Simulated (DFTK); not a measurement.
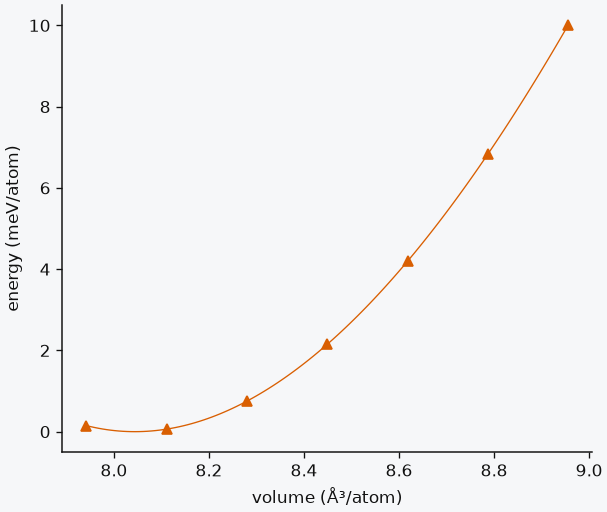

The picture above shows the energy against volume.

Calculation (DFTK 0.8.2): plane-wave DFT, no spin polarisation; energies at scaled volumes of the given cell, shape and fractions fixed, counted from the fit's minimum, third-order Birch-Murnaghan fit. Level: PBE.

Q: For which of these solids was it computed?
A. SiOs, Pm-3m (No. 221)
B. GaP, F-43m (No. 216)
C. LiH, Fm-3m (No. 225)
D. Au, Im-3m (No. 229)

A: C, LiH: energy from 0.06 meV/atom to 10.01 meV/atom, V0 8.044 Å³/atom, B0 36.3 GPa. The others give: SiOs, energy from 0.01 meV/atom to 86.00 meV/atom, V0 12.94 Å³/atom, B0 287 GPa; Au, energy from 0.69 meV/atom to 32.23 meV/atom, V0 18.03 Å³/atom, B0 135 GPa; GaP, energy from 0.28 meV/atom to 47.45 meV/atom, V0 20.89 Å³/atom, B0 76.7 GPa.

For Au, limits of the calculation: spin-orbit coupling left out, heavy elements.

Timing: 4 timed runs behind this (PBE equation of state) took 3.8 to 18 min of wall time each, on one thread of Intel Xeon Platinum 8375C (Ice Lake) or Intel Xeon Platinum 8488C (Sapphire Rapids). Launch command: `julia --threads=1 run.jl`. The hosts were shared with other jobs, which can slow a run.
